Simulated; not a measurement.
Run report: TaRu, geometry relaxation (part 2 of 2)

TaRu (2 atoms in the cell); DFT PBE, scalar-relativistic, plane waves, PAW, spin-polarised; cutoff 420 eV, 18×18×18 k-mesh, Gaussian smearing of 0.1 eV, collinear spins. The structure comes from a database or a generator, so it may or may not be a known phase.

Geometry of the input (Å; fractional positions):
```
3.1870  0.0000  0.0000
0.0000  3.1870  0.0000
0.0000  0.0000  3.1870
Ta 0.5000  0.5000  0.5000
Ru 0.0000  0.0000  0.0000
```

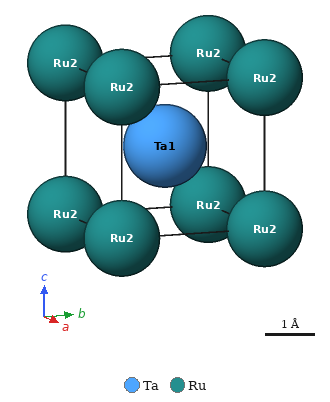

**Figure 1.** The geometry at step 2 of the log (spheres-only view of the cell of the calculation, seen slightly off an axis; atoms are numbered from 1 in the order of the input).

What the program printed, continued
```
SCF iter   1: F=—  HF=-15811.497610 eV  |F-HF|=—  |Δ(HF+E_count)|=         —  Δρ=3.09e-3 (↑2.83e-3 ↓3.09e-3)  dr2=2.02e-2  dr2_m=1.53e-5  M=-0.010 μB ∫|m|=0.010 μB  β_m=0.30  ethr=7.10e-5  ⟨swp⟩=1.0  Hψ=43968  notcnv=0
preconditioner: auto → none  [metal: Δε(μ)=0.001 eV  Ē_g=5.496 eV  σ=0.100 eV  W_gap=0.00  n_scr=6 (ndim 8)  ℏωp=23.7 eV  f_vac=0.000  D(μ)=3.53/eV (n_scr^D=56)]
SCF iter   2: F=—  HF=-15811.489730 eV  |F-HF|=—  |Δ(HF+E_count)|=   7.88e-3  Δρ=9.58e-4 (↑9.58e-4 ↓9.41e-4)  dr2=3.86e-4  dr2_m=7.21e-6  M=-0.009 μB ∫|m|=0.010 μB  β_m=0.31  ethr=6.98e-5  ⟨swp⟩=2.0  Hψ=12487  notcnv=0
SCF iter   3: F=—  HF=-15811.490227 eV  |F-HF|=—  |Δ(HF+E_count)|=   4.97e-4  Δρ=6.36e-4 (↑6.36e-4 ↓6.10e-4)  dr2=1.79e-4  dr2_m=3.20e-6  M=-0.009 μB ∫|m|=0.009 μB  β_m=0.55  ethr=1.33e-6  ⟨swp⟩=2.0  Hψ=9385  notcnv=0
SCF iter   4: F=—  HF=-15811.491957 eV  |F-HF|=—  |Δ(HF+E_count)|=   1.73e-3  Δρ=3.15e-4 (↑3.03e-4 ↓3.15e-4)  dr2=2.13e-4  dr2_m=1.93e-7  M=-0.008 μB ∫|m|=0.009 μB  β_m=0.64  ethr=6.16e-7  ⟨swp⟩=2.0  Hψ=14426  notcnv=0
SCF iter   5: F=—  HF=-15811.492629 eV  |F-HF|=—  |Δ(HF+E_count)|=   6.72e-4  Δρ=2.32e-4 (↑2.20e-4 ↓2.32e-4)  dr2=1.17e-4  dr2_m=4.84e-8  M=-0.008 μB ∫|m|=0.009 μB  β_m=0.82  ethr=6.16e-7  ⟨swp⟩=2.0  Hψ=11327  notcnv=0
SCF iter   6: F=—  HF=-15811.493134 eV  |F-HF|=—  |Δ(HF+E_count)|=   5.05e-4  Δρ=1.01e-4 (↑9.37e-5 ↓1.01e-4)  dr2=2.10e-5  dr2_m=5.19e-9  M=-0.008 μB ∫|m|=0.008 μB  β_m=0.91  ethr=4.03e-7  ⟨swp⟩=2.2  Hψ=13972  notcnv=0
SCF iter   7: F=—  HF=-15811.493194 eV  |F-HF|=—  |Δ(HF+E_count)|=   5.94e-5  Δρ=1.51e-5 (↑1.32e-5 ↓1.51e-5)  dr2=4.14e-7  dr2_m=6.31e-10  M=-0.008 μB ∫|m|=0.008 μB  β_m=0.92  ethr=7.24e-8  ⟨swp⟩=2.4  Hψ=14335  notcnv=0
SCF iter   8: F=—  HF=-15811.493194 eV  |F-HF|=—  |Δ(HF+E_count)|=   3.62e-7  Δρ=2.67e-6 (↑2.67e-6 ↓2.50e-6)  dr2=9.35e-10  dr2_m=1.64e-9  M=-0.008 μB ∫|m|=0.008 μB  β_m=0.96  ethr=1.43e-9  ⟨swp⟩=2.3  Hψ=14942  notcnv=0
SCF iter   9: F=—  HF=-15811.493194 eV  |F-HF|=—  |Δ(HF+E_count)|=  2.44e-10  Δρ=3.68e-6 (↑1.57e-6 ↓3.68e-6)  dr2=4.59e-9  dr2_m=1.75e-9  M=-0.008 μB ∫|m|=0.008 μB  β_m=0.96  ethr=3.23e-12  ⟨swp⟩=3.0  Hψ=17129  notcnv=0
SCF iter  10: F=—  HF=-15811.493194 eV  |F-HF|=—  |Δ(HF+E_count)|=   1.09e-7  Δρ=8.68e-6 (↑8.68e-6 ↓4.99e-6)  dr2=1.04e-7  dr2_m=1.66e-9  M=-0.008 μB ∫|m|=0.008 μB  β_m=0.93  ethr=3.23e-12  ⟨swp⟩=4.0  Hψ=23290  notcnv=0  recentre
SCF iter  11: F=—  HF=-15811.493194 eV  |F-HF|=—  |Δ(HF+E_count)|=   1.26e-7  Δρ=3.48e-6 (↑3.48e-6 ↓1.07e-6)  dr2=4.30e-9  dr2_m=1.33e-9  M=-0.006 μB ∫|m|=0.006 μB  β_m=0.23  ethr=3.23e-12  ⟨swp⟩=3.7  Hψ=22518  notcnv=0
SCF iter  12: F=—  HF=-15811.493194 eV  |F-HF|=—  |Δ(HF+E_count)|=   1.12e-8  Δρ=2.73e-6 (↑2.73e-6 ↓8.08e-7)  dr2=3.03e-9  dr2_m=7.71e-10  M=-0.005 μB ∫|m|=0.005 μB  β_m=0.45  ethr=3.23e-12  ⟨swp⟩=3.0  Hψ=21531  notcnv=0
SCF iter  13: F=—  HF=-15811.493194 eV  |F-HF|=—  |Δ(HF+E_count)|=   2.18e-8  Δρ=1.90e-6 (↑1.90e-6 ↓1.05e-6)  dr2=2.99e-9  dr2_m=1.51e-10  M=-0.001 μB ∫|m|=0.001 μB  β_m=0.80  ethr=3.23e-12  ⟨swp⟩=4.0  Hψ=23940  notcnv=0
SCF iter  14: F=—  HF=-15811.493194 eV  |F-HF|=—  |Δ(HF+E_count)|=   1.36e-9  Δρ=8.79e-7 (↑3.14e-7 ↓8.79e-7)  dr2=6.75e-10  dr2_m=4.67e-11  M=0.000 μB ∫|m|=0.000 μB  β_m=0.90  ethr=3.23e-12  ⟨swp⟩=3.0  Hψ=21221  notcnv=0
SCF iter  15: F=—  HF=-15811.493194 eV  |F-HF|=—  |Δ(HF+E_count)|=   1.69e-9  Δρ=3.61e-7 (↑2.99e-7 ↓3.61e-7)  dr2=1.85e-10  dr2_m=8.82e-12  M=0.001 μB ∫|m|=0.001 μB  β_m=0.90  ethr=2.33e-12  ⟨swp⟩=3.1  Hψ=16727  notcnv=0
SCF iter  16: F=—  HF=-15811.493194 eV  |F-HF|=—  |Δ(HF+E_count)|=  4.60e-10  Δρ=7.81e-8 (↑5.20e-8 ↓7.81e-8)  dr2=4.09e-12  dr2_m=6.75e-13  M=0.000 μB ∫|m|=0.000 μB  β_m=0.84  ethr=1.00e-12  ⟨swp⟩=3.0  Hψ=20795  notcnv=0
SCF iter  17: F=—  HF=-15811.493194 eV  |F-HF|=—  |Δ(HF+E_count)|=  3.82e-11  Δρ=1.12e-7 (↑9.94e-8 ↓1.12e-7)  dr2=2.52e-11  dr2_m=7.01e-14  M=0.000 μB ∫|m|=0.000 μB  β_m=0.92  ethr=1.00e-12  ⟨swp⟩=2.0  Hψ=14951  notcnv=0
SCF iter  18: F=-15811.493194 eV  HF=-15811.493194 eV  |F-HF|=0.00e0  |Δ(HF+E_count)|=  5.46e-12  Δρ=4.17e-8 (↑4.17e-8 ↓3.85e-8)  dr2=3.52e-12  dr2_m=1.44e-15  M=-0.000 μB ∫|m|=0.000 μB  ethr=1.00e-12  ⟨swp⟩=4.2  Hψ=44382  notcnv=0
the search or the solves at the SCF's close seem to have found levels that the self-consistency loop had missed (the run counts 2). By its estimate they hold under 1e-12 electrons; where the run keeps them, the occupations were computed again with them
the starting moments were not kept: the SCF closed with an absolute magnetisation of 9.0e-6 μB, where they sum to 0.28 μB in size (1 site). That is at most 0.1 of that sum.
SCF 3 converged in 18 iterations: F = -15811.493194 eV  dr2 = 3.52e-12
relax step   3: F+E_penalty+E_count = -15811.49319411 eV  Δ(F+E_penalty+E_count) = -4.148e-3 eV  max|allowed force component| = 1.262e-29 eV/Å  Δτ_max = 0.0000 Å  P = -0.196 GPa  Ω = 31.983 Å³  energy of the carried Pulay correction = +1.626e-4 eV  (18 SCF iters, accepted)
Crystal: 2 atoms, lattice volume = 31.957 Å³
iter 1 solved again at ethr=5.08e-8 eV; its pass at ethr=3.10e-3 eV (dr2=1.47e-5 eV) is discarded
SCF iter   1: F=—  HF=-15811.493224 eV  |F-HF|=—  |Δ(HF+E_count)|=         —  Δρ=8.25e-5 (↑7.53e-5 ↓8.25e-5)  dr2=1.42e-5  dr2_m=1.12e-8  M=0.000 μB ∫|m|=0.000 μB  β_m=0.65  ethr=5.08e-8  ⟨swp⟩=2.9  Hψ=42494  notcnv=0
preconditioner: auto → none  [metal: Δε(μ)=0.004 eV  Ē_g=5.487 eV  σ=0.100 eV  W_gap=0.02  n_scr=6 (ndim 8)  ℏωp=23.7 eV  f_vac=0.000  D(μ)=3.51/eV (n_scr^D=56)]
SCF iter   2: F=—  HF=-15811.493219 eV  |F-HF|=—  |Δ(HF+E_count)|=   4.35e-6  Δρ=9.70e-5 (↑9.70e-5 ↓9.57e-5)  dr2=1.74e-5  dr2_m=1.33e-9  M=0.000 μB ∫|m|=0.000 μB  β_m=0.31  ethr=4.91e-8  ⟨swp⟩=2.1  Hψ=14176  notcnv=0
SCF iter   3: F=—  HF=-15811.493218 eV  |F-HF|=—  |Δ(HF+E_count)|=   9.06e-7  Δρ=1.73e-5 (↑1.73e-5 ↓1.66e-5)  dr2=1.37e-7  dr2_m=2.49e-9  M=0.000 μB ∫|m|=0.000 μB  β_m=0.56  ethr=4.91e-8  ⟨swp⟩=2.0  Hψ=11334  notcnv=0
SCF iter   4: F=—  HF=-15811.493220 eV  |F-HF|=—  |Δ(HF+E_count)|=   1.29e-6  Δρ=8.12e-6 (↑7.92e-6 ↓8.12e-6)  dr2=1.39e-7  dr2_m=1.36e-10  M=0.000 μB ∫|m|=0.000 μB  β_m=0.61  ethr=4.73e-10  ⟨swp⟩=2.1  Hψ=14991  notcnv=0
SCF iter   5: F=—  HF=-15811.493220 eV  |F-HF|=—  |Δ(HF+E_count)|=   3.78e-7  Δρ=6.18e-6 (↑5.96e-6 ↓6.18e-6)  dr2=8.37e-8  dr2_m=4.55e-11  M=0.000 μB ∫|m|=0.000 μB  β_m=0.81  ethr=4.73e-10  ⟨swp⟩=2.0  Hψ=11286  notcnv=0
SCF iter   6: F=—  HF=-15811.493220 eV  |F-HF|=—  |Δ(HF+E_count)|=   3.73e-7  Δρ=3.14e-6 (↑2.97e-6 ↓3.14e-6)  dr2=2.06e-8  dr2_m=3.25e-12  M=0.000 μB ∫|m|=0.000 μB  β_m=0.90  ethr=2.89e-10  ⟨swp⟩=2.2  Hψ=14043  notcnv=0
SCF iter   7: F=—  HF=-15811.493220 eV  |F-HF|=—  |Δ(HF+E_count)|=   7.19e-8  Δρ=6.97e-6 (↑6.89e-6 ↓6.97e-6)  dr2=1.11e-7  dr2_m=5.26e-13  M=0.000 μB ∫|m|=0.000 μB  β_m=0.95  ethr=7.12e-11  ⟨swp⟩=2.2  Hψ=14106  notcnv=0
SCF iter   8: F=-15811.493220 eV  HF=-15811.493220 eV  |F-HF|=1.71e-10  |Δ(HF+E_count)|=   1.09e-8  Δρ=3.21e-7 (↑2.62e-7 ↓3.21e-7)  dr2=1.89e-10  dr2_m=4.47e-13  M=0.000 μB ∫|m|=0.000 μB  ethr=7.12e-11  ⟨swp⟩=5.2  Hψ=43003  notcnv=0
the starting moments were not kept: the SCF closed with an absolute magnetisation of 2.2e-4 μB, where they sum to 0.28 μB in size (1 site). That is at most 0.1 of that sum. Measured as dr2_m measures the in/out step, that magnetisation stands 2.1e-8 eV from none, at or under the dr2_threshold of 9.6e-8 eV: it is no larger than a step whose dr2_m would equal this threshold.
SCF 4 converged in 8 iterations: F = -15811.493220 eV  dr2 = 1.89e-10
relax step   4: F+E_penalty+E_count = -15811.49322045 eV  Δ(F+E_penalty+E_count) = -2.634e-5 eV  max|allowed force component| = 6.574e-31 eV/Å  Δτ_max = 0.0000 Å  P = +0.008 GPa  Ω = 31.957 Å³  energy of the carried Pulay correction = +1.736e-4 eV  (8 SCF iters, dr2 threshold 9.59e-8 eV, accepted)
Initial wavefunctions: pseudopotential atomic-orbital guess (no wavefunctions were taken with the density)
iter 1 solved again at ethr=1.66e-8 eV; its pass at ethr=3.10e-3 eV (dr2=4.82e-6 eV) is discarded
SCF iter   1: F=—  HF=-15811.493046 eV  |F-HF|=—  |Δ(HF+E_count)|=         —  Δρ=1.72e-5 (↑1.72e-5 ↓1.72e-5)  dr2=1.34e-7  dr2_m=9.18e-13  M=0.000 μB ∫|m|=0.000 μB  β_m=0.65  ethr=1.66e-8  ⟨swp⟩=3.5  Hψ=60984  notcnv=0
preconditioner: auto → none  [metal: Δε(μ)=0.005 eV  Ē_g=5.488 eV  σ=0.100 eV  W_gap=0.03  n_scr=6 (ndim 8)  ℏωp=23.7 eV  f_vac=0.000  D(μ)=3.51/eV (n_scr^D=56)]
SCF iter   2: F=—  HF=-15811.493046 eV  |F-HF|=—  |Δ(HF+E_count)|=   3.54e-7  Δρ=1.07e-5 (↑1.07e-5 ↓1.06e-5)  dr2=1.86e-7  dr2_m=1.68e-12  M=0.000 μB ∫|m|=0.000 μB  β_m=0.30  ethr=4.61e-10  ⟨swp⟩=2.0  Hψ=14960  notcnv=0
SCF iter   3: F=—  HF=-15811.493046 eV  |F-HF|=—  |Δ(HF+E_count)|=   1.91e-8  Δρ=7.15e-6 (↑7.15e-6 ↓7.13e-6)  dr2=1.05e-8  dr2_m=1.16e-12  M=0.000 μB ∫|m|=0.000 μB  β_m=0.65  ethr=4.61e-10  ⟨swp⟩=2.0  Hψ=11338  notcnv=0
SCF iter   4: F=—  HF=-15811.493046 eV  |F-HF|=—  |Δ(HF+E_count)|=   2.65e-8  Δρ=7.91e-7 (↑7.91e-7 ↓6.85e-7)  dr2=8.40e-10  dr2_m=1.74e-12  M=0.000 μB ∫|m|=0.000 μB  β_m=0.80  ethr=3.63e-11  ⟨swp⟩=2.1  Hψ=12850  notcnv=0
SCF iter   5: F=—  HF=-15811.493046 eV  |F-HF|=—  |Δ(HF+E_count)|=   1.31e-9  Δρ=2.72e-7 (↑2.72e-7 ↓1.50e-7)  dr2=6.77e-11  dr2_m=1.72e-12  M=0.000 μB ∫|m|=0.000 μB  β_m=0.82  ethr=2.90e-12  ⟨swp⟩=2.0  Hψ=11432  notcnv=0
SCF iter   6: F=—  HF=-15811.493046 eV  |F-HF|=—  |Δ(HF+E_count)|=  2.18e-10  Δρ=2.11e-7 (↑2.11e-7 ↓5.98e-8)  dr2=2.69e-11  dr2_m=2.63e-12  M=0.000 μB ∫|m|=0.000 μB  β_m=0.91  ethr=1.00e-12  ⟨swp⟩=2.0  Hψ=10895  notcnv=0
SCF iter   7: F=—  HF=-15811.493046 eV  |F-HF|=—  |Δ(HF+E_count)|=  7.64e-11  Δρ=1.03e-7 (↑8.26e-8 ↓1.03e-7)  dr2=8.79e-13  dr2_m=2.34e-12  M=0.000 μB ∫|m|=0.000 μB  β_m=0.96  ethr=1.00e-12  ⟨swp⟩=2.0  Hψ=11032  notcnv=0
SCF iter   8: F=—  HF=-15811.493046 eV  |F-HF|=—  |Δ(HF+E_count)|=  7.28e-12  Δρ=1.01e-7 (↑7.88e-8 ↓1.01e-7)  dr2=9.88e-13  dr2_m=2.30e-12  M=0.000 μB ∫|m|=0.000 μB  β_m=0.98  ethr=1.00e-12  ⟨swp⟩=1.0  Hψ=8360  notcnv=0
SCF iter   9: F=-15811.493046 eV  HF=-15811.493046 eV  |F-HF|=3.64e-12  |Δ(HF+E_count)|=  3.64e-12  Δρ=5.00e-8 (↑3.57e-8 ↓5.00e-8)  dr2=2.19e-13  dr2_m=3.67e-13  M=0.000 μB ∫|m|=0.000 μB  ethr=1.00e-12  ⟨swp⟩=4.0  Hψ=33832  notcnv=0
the starting moments were not kept: the SCF closed with an absolute magnetisation of 1.9e-4 μB, where they sum to 0.28 μB in size (1 site). That is at most 0.1 of that sum.
SCF 5 converged in 9 iterations: F = -15811.493046 eV  dr2 = 2.19e-13
relax step   5: F+E_penalty+E_count = -15811.49304587 eV  Δ(F+E_penalty+E_count) = +1.746e-4 eV  max|allowed force component| = 2.958e-30 eV/Å  Δτ_max = 0.0000 Å  P = +0.009 GPa  Ω = 31.957 Å³  stress off target by 9.16e-3 GPa  SCF on the basis re-selected at this cell (its energy is not comparable with the rows above)  (9 SCF iters)
basis re-selected at this cell: Δ(F+E_penalty+E_count) = +1.746e-4 eV, ΔP = +0.001 GPa vs the last step (what re-selecting the basis moved, of the pressure what is left beyond the Pulay correction that the steps carried, after the strain that the cell walked since its last selection, with what the two solves' SCF thresholds leave and, on support functions, any second-order correction that the steps lacked; it is no measure of the basis error at this ecutwfc). This SCF's stress stands 9.16e-3 GPa from its target on what of the cell is left free (relax.cell.stress_tol is 5.00e-2 GPa) and its largest allowed force component is 2.96e-30 eV/Å (relax.f_tol is 1.00e-2 eV/Å): within both
SCF converged after 9 iterations
Magnetization: 0.0002 μB (14.5001 up, 14.4999 down)
Absolute magnetization: 0.0002 μB (∫|ρ↑−ρ↓|, with the PAW one-centre terms)
Spin contamination: 0.0000 ħ² per cell (⟨S²⟩ above its minimum at these occupations)
Per-site moments (μB) at R_I (Å): [(2.6024820995351445e-5, 1.1336415863554685), (0.0001532941502553433, 1.1336415863554685)]
Free energy (F): -15811.493046 eV
Harris-Foulkes:  -15811.493046 eV  (|F-HF|=3.64e-12)
Internal energy: -15811.475477 eV  (E = F + TS)
E sigma→0 (E₀):  -15811.484261 eV
Entropy (-TS):   -0.017569 eV (-8.784 meV/atom)
Fermi energy:    21.433441 eV
--- Per-component energies (eV) ---
  E_band       = -178.549200
  E_kinetic    = 880.026727
  E_local      = -1941.536700  (includes V_loc(G=0)·N_el)
  E_nonlocal   = 357.483058
  E_hartree    = 651.822932
  E_xc         = -409.122881
  E_vxc        = -443.386654  (∫ρ·V_xc dr)
  E_paw        = -11857.393587  (= ΣΔE_a)
  E_vpaw       = -334.781477  (= ΣTr[D̂ρ^β])
  E_aug_tail   = -0.000020  (compensation charges beyond the density's cutoff)
  E_ewald      = -3492.755006
  E_smearing   = -0.017569  (= −TS)
  E_closure    = 0.000000  (closes the sum)
  Σ components = -15811.493046   (vs F -15811.493046, Δ=0.00e0)
--- Forces (eV/Å), atoms counted from 1 ---
  atom   1  Ta    -0.00000000     0.00000000     0.00000000
  atom   2  Ru    -0.00000000    -0.00000000    -0.00000000
  max |Σ_I F_I| component: 5.65e-30 eV/Å
--- Stress (GPa, compression-positive) ---
        0.009159       0.000000      -0.000000
        0.000000       0.009159      -0.000000
       -0.000000      -0.000000       0.009159
  P = ⅓ Tr σ = 0.0092 GPa (0.092 kbar)
--- Band table (eV; the first three rows and the last of 440) ---
  k-point 0 ↑: bands = ["-51.7607", "-47.2144", "-21.7420", "-21.7420", "-21.7420", "-13.5654", "-13.5654", "-13.5654", "12.5702", "15.5069", "15.5069", "19.0360", "19.0360", "19.0360", "22.4168", "22.4168", "25.4750", "25.4750", "25.4750"]
  k-point 1 ↑: bands = ["-51.7604", "-47.2142", "-21.7449", "-21.7415", "-21.7415", "-13.5757", "-13.5654", "-13.5654", "12.6393", "15.5413", "15.5598", "19.0295", "19.0295", "19.0586", "22.3361", "22.4453", "25.2241", "25.2241", "25.4268"]
  k-point 2 ↑: bands = ["-51.7596", "-47.2134", "-21.7531", "-21.7399", "-21.7399", "-13.6054", "-13.5654", "-13.5654", "12.8434", "15.6440", "15.7129", "19.0124", "19.0124", "19.1254", "22.1027", "22.5260", "24.6407", "24.6407", "25.2873"]
  k-point 219 ↓: bands = ["-51.7373", "-47.1790", "-21.8197", "-21.8197", "-21.8197", "-13.8385", "-13.8385", "-13.8385", "17.6470", "17.6470", "17.6470", "18.4548", "18.4548", "18.4548", "21.1374", "21.1374", "25.6914", "25.6914", "28.4549"]
--- Relaxed structure (4 steps of the walk, 3 accepted, 1 SCFs on fresh bases) ---
  F+E_penalty+E_count = -15811.49304587 eV   max|allowed force component| = 2.958e-30 eV/Å   (the final SCF, on the basis selected at the relaxed cell)
  cell:  # Å, volume = 31.9568 Å³
    - [3.1733734547727717, 1.7654357823549661e-34, -1.2839532962581572e-34]
    - [-8.024708101613481e-35, 3.1733734547727717, 0.0]
    - [0.0, 0.0, 3.1733734547727717]
  atoms:
    - { symbol: Ta, position: [0.5, 0.5, 0.5] }
    - { symbol: Ru, position: [1.173657067044475e-47, -7.693178945565919e-49, 1.5028535614593888e-48] }
--- Löwdin populations: 2 sites ---
  site symbol       q [e]    m [muB]
     0     Ta     12.6695     0.0000
     1     Ru     16.1097     0.0002
  spilling = 0.007614 (of n_electrons = 29.000000)
```

File populations.tsv
```
# site	symbol	l	j	q_up	q_dn
# orbitals = lowdin
# n_electrons = 29.000000
# spilling = 0.007614
0	Ta	0_5S	-	0.976263	0.976263
0	Ta	0_6S	-	0.439351	0.439350
0	Ta	1_5P	-	2.994701	2.994701
0	Ta	2_5D	-	1.924431	1.924391
1	Ru	0_4S	-	0.975897	0.975897
1	Ru	0_5S	-	0.402385	0.402382
1	Ru	1_4P	-	2.992466	2.992466
1	Ru	2_4D	-	3.684204	3.684053
```

Trajectory as extended XYZ (Å, eV, eV/Å), 5 frames, from step=1 to step=5
```
2
Lattice="3.1870 0.0000 0.0000 0.0000 3.1870 0.0000 0.0000 0.0000 3.1870" Properties=species:S:1:pos:R:3:forces:R:3 step=1 energy=-15811.48905 pressure_GPa=-3.06
Ta    1.5935    1.5935    1.5935    0.0000   0.0000   0.0000
Ru    0.0000    0.0000    0.0000    0.0000   0.0000   0.0000
2
Lattice="3.1426 0.0000 0.0000 0.0000 3.1426 0.0000 0.0000 0.0000 3.1426" Properties=species:S:1:pos:R:3:forces:R:3 step=2 energy=-15811.47182 pressure_GPa=7.79 accepted=F
Ta    1.5713    1.5713    1.5713    0.0000   0.0000   0.0000
Ru    0.0000    0.0000    0.0000    0.0000   0.0000   0.0000
2
Lattice="3.1742 0.0000 0.0000 0.0000 3.1742 0.0000 0.0000 0.0000 3.1742" Properties=species:S:1:pos:R:3:forces:R:3 step=3 energy=-15811.49319 pressure_GPa=-0.20
Ta    1.5871    1.5871    1.5871    0.0000   0.0000   0.0000
Ru    0.0000    0.0000    0.0000    0.0000   0.0000   0.0000
2
Lattice="3.1734 0.0000 0.0000 0.0000 3.1734 0.0000 0.0000 0.0000 3.1734" Properties=species:S:1:pos:R:3:forces:R:3 step=4 energy=-15811.49322 pressure_GPa=0.01
Ta    1.5867    1.5867    1.5867    0.0000   0.0000   0.0000
Ru    0.0000    0.0000    0.0000    0.0000   0.0000   0.0000
2
Lattice="3.1734 0.0000 0.0000 0.0000 3.1734 0.0000 0.0000 0.0000 3.1734" Properties=species:S:1:pos:R:3:forces:R:3 step=5 energy=-15811.49305 pressure_GPa=0.01
Ta    1.5867    1.5867    1.5867    0.0000   0.0000   0.0000
Ru    0.0000    0.0000    0.0000    0.0000   0.0000   0.0000
```

Key numbers

- outcome: converged
- space group (tolerance 0.01 Å): Pm-3m (221)
- electrons treated: 29
- free energy: −15811.4930 eV
- Fermi energy: 21.433 eV
- gap on the k-point mesh: none (metallic)
- net moment of the cell: 0.00 μB
- integrated absolute moment: 0.00 μB
- pressure: 0.01 GPa
- final volume: 31.96 Å³
- largest force (length of the vector) at the end: under 0.001 eV/Å
- final cell: a = 3.173 Å, b = 3.173 Å, c = 3.173 Å, α = 90.00°, β = 90.00°, γ = 90.00°
- hardware: 1 thread of Intel Xeon @ 2.70GHz, 189 GiB of memory available, shared host
- wall time: 2 min
- peak memory: 0.55 GiB

Notes

Warnings of the run: starting moments were lost or changed. Spin–orbit coupling is left out, which matters for Ta.
